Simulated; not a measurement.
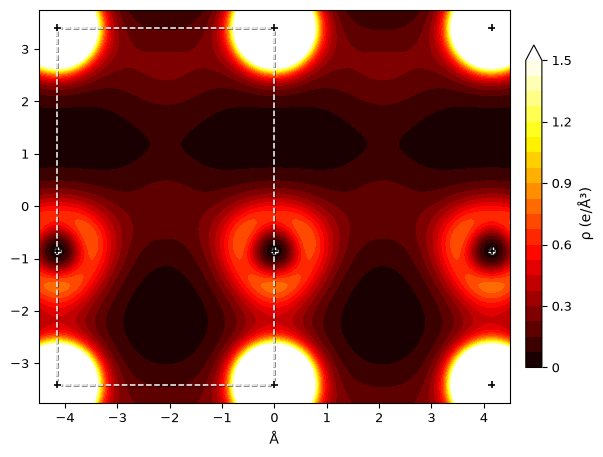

The valence pseudo-density on a plane through atoms (crosses mark nuclei in the plane).

These are results of DFT PBEsol, scalar-relativistic, plane waves, PAW, not measurements.

Candidates:
A. LiIn6P6 (cell charge +1, with a compensating background) (cell with a defect), a = 6.81 Å, b = 7.19 Å, c = 7.19 Å, α = 120.00°, β = 90.00°, γ = 90.00°. 
B. InP, a = 4.15 Å, b = 4.15 Å, c = 6.81 Å, α = 90.00°, β = 90.00°, γ = 120.00°. Space group P6₃mc; a structure from a database of computed crystals, not necessarily the ambient phase.

Which candidate gave the map?

Candidate B: InP on the (010) plane of the conventional cell, which holds In and P. In–P (2.55 Å): the density is about 0.45 e/Å³ at the midpoint.

Of two timed runs behind this (inputs of 4 to 13 atoms), the shorter needed 12 s of wall time and the longer 73 s, on 1 to 4 threads of AMD EPYC 7R43 (Zen 3) or Intel Xeon at 2.6 GHz (Ice Lake). The hosts were shared, and the program was a development build.
